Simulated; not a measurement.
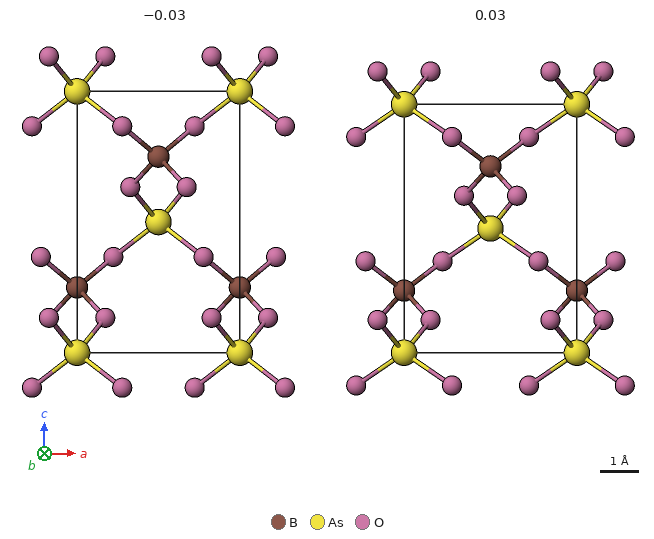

Crystalline BAsO₄ (set up in I-4), under biaxial strain in the a–b plane (c and atoms relaxed), with energies (extrapolated to zero smearing) counted from the relaxed crystal, which is the row at zero. The picture shows the first and the last member. The picture is a ball-and-stick view of the cell of the calculation, seen along the b axis.

Computed with an electronic-structure code: DFT LDA, scalar-relativistic, plane waves, PAW. Settings: plane-wave cutoff 420 eV; k-point mesh 6 × 6 × 4; occupations gaussian; smearing width 0.02 eV; no spin polarisation; force threshold 0.008 eV/Å.

```json
{"strain": "−0.03", "energy (meV/atom)": "3.95", "a (Å)": "4.305", "c (Å)": "6.916", "band gap (eV)": "4.74"}
{"strain": "−0.02", "energy (meV/atom)": "1.73", "a (Å)": "4.350", "c (Å)": "6.857", "band gap (eV)": "4.74"}
{"strain": "−0.01", "energy (meV/atom)": "0.47", "a (Å)": "4.394", "c (Å)": "6.798", "band gap (eV)": "4.73"}
{"strain": "0.0", "energy (meV/atom)": "0.00", "a (Å)": "4.439", "c (Å)": "6.742", "band gap (eV)": "4.72"}
{"strain": "0.01", "energy (meV/atom)": "?", "a (Å)": "?", "c (Å)": "?", "band gap (eV)": "?"}
{"strain": "0.02", "energy (meV/atom)": "1.77", "a (Å)": "4.527", "c (Å)": "6.629", "band gap (eV)": "4.69"}
{"strain": "0.03", "energy (meV/atom)": "4.00", "a (Å)": "4.572", "c (Å)": "6.575", "band gap (eV)": "4.67"}
```

One row is withheld. What does the calculation give there?

Answer. A parabola through three neighbouring rows (0.0, 0.02, 0.03) gives, with Lagrange weights, (0.3333)(0.00) + (1.0000)(1.77) + (−0.3333)(4.00) = 0.44 meV/atom. The calculation gives 0.47 meV/atom (a = 4.483 Å, c = 6.687 Å). The estimate is 0.03 meV/atom too low. For the gap a parabola through the rows 0.0, 0.02, 0.03 gives 4.71 eV, and the calculation 4.71 eV (semilocal gaps, lower than measured ones as a rule).

The whole series:

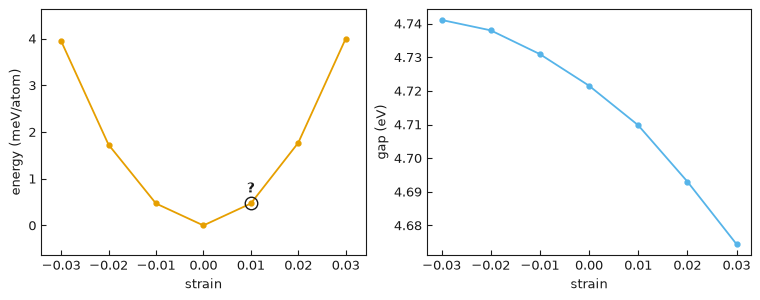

Each member starts from this one structure; whether another phase lies lower wasn't checked.

Wall time of the runs with 12 atoms in the input, where recorded: LDA single point, 22 s on one thread of Arm Neoverse V1; LDA cell relaxation (6 runs), 4.1 to 7.7 min each on one thread of Arm Neoverse N1. Launch command: `dft run input.yaml --threads 1 --pin off --max-ram 2560MiB --backend cpu --events-out ev --progress --plain --runs-dir out`. The times give a sense of scale, and aren't a controlled comparison. The hosts were shared, so the times are rough. The program was a development build.
